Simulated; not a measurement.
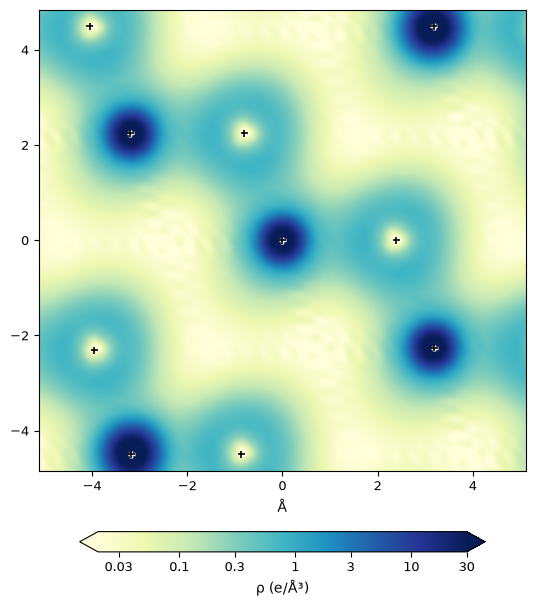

The valence pseudo-density on a plane through atoms (crosses mark nuclei in the plane).

These are results of DFT PBE, scalar-relativistic, plane waves, PAW, not measurements.

Candidates:
A. CrGa15P16 (cell charge −1, with a compensating background) (cell with a defect), a = 9.54 Å, b = 9.54 Å, c = 9.54 Å, α = 109.47°, β = 109.47°, γ = 109.47°. Spin-polarised.
B. Ga15CuP16 (cell charge +1, with a compensating background) (cell with a defect), a = 9.54 Å, b = 9.54 Å, c = 9.54 Å, α = 109.47°, β = 109.47°, γ = 109.47°. Spin-polarised.

Which candidate gave the map?

Candidate B: Ga15CuP16 on the (001) plane of the calculation cell, which holds Cu, Ga and P. Cu–P (2.32 Å): ρ at the midpoint is about 0.51 e/Å³. Ga–P (2.40 Å): the density is about 0.49 e/Å³ at the midpoint.

Run times: of two timed runs behind this (PBE relaxation; inputs of 32 atoms), the shorter took 73 s of wall time and the longer 1.7 min, on 4 threads of Arm Neoverse V1. The hosts were shared, so the times are rough. The program was a development build.
